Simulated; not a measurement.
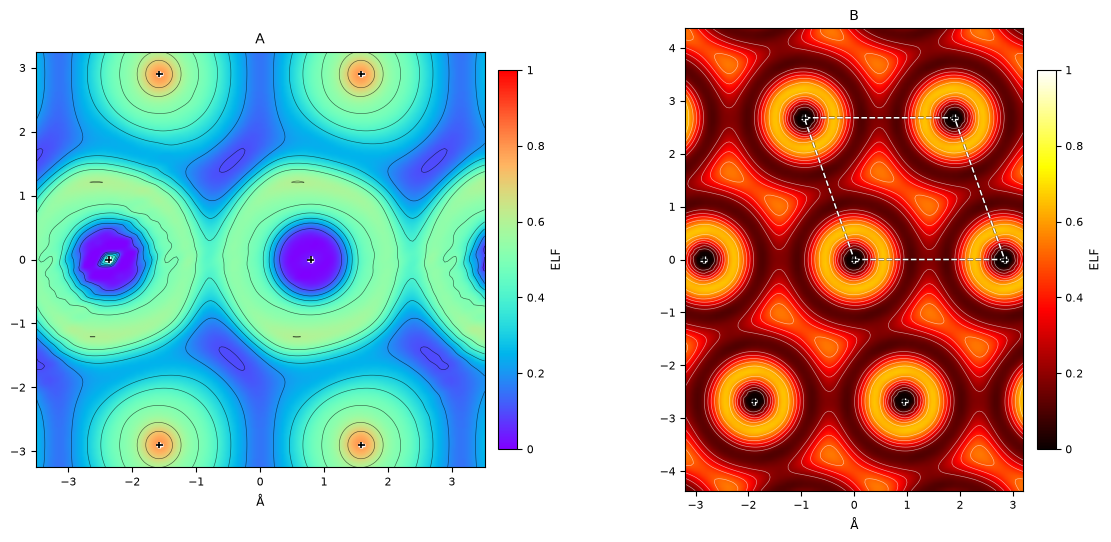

The ELF of 2 systems, each on a plane through atoms (crosses mark nuclei in the plane).

Computed with DFT PBEsol, scalar-relativistic, plane waves, PAW.

System 1: Ti, the (001) plane of the calculation cell. Space group Im-3m; computed pressure about −7 GPa in this cell; computed without spin polarisation.

System 2: HgTe, the (010) plane of the calculation cell. Space group I-4m2; a cell that goes back to a database of computed crystals (as listed there, or changed since), not necessarily the ambient phase.

```
Hg Te
1.0
     0.00000    0.00000   -6.32297
    -5.80395    0.00000   -3.16149
     0.00000    5.80395   -3.16149
Hg Te
4 4
Direct
  0.87500 0.00000 0.50000
  0.37500 0.00000 0.50000
  0.62500 0.50000 0.00000
  0.12500 0.50000 0.00000
  0.25000 0.50000 0.50000
  0.75000 0.50000 0.50000
  0.00000 0.00000 0.00000
  0.50000 0.00000 0.00000
```

Q: Match each panel to its system.

A: Panel A is system 2, HgTe: the plane holds Hg and Te. Hg–Te (3.01 Å): the ELF is about 0.35 at the midpoint and 0.25 at its lowest between the atoms; no localised pair shows between them. Panel B is system 1, Ti: the plane holds Ti. Ti–Ti (2.84 Å): the ELF is about 0.20 at the midpoint: no localised pair shows between them.

Time and hardware: of two timed runs behind this (PBEsol single point; inputs of 4 to 8 atoms), the shorter took 15 s of wall time and the longer 63 s, on 2 threads of Arm Neoverse V1 or Arm Neoverse V2. Launch command: `dft run input.yaml --threads 2 --pin off --max-ram 5120MiB --backend cpu --events-out ev --progress --plain --runs-dir out`. The hosts were shared, and the program was a development build.
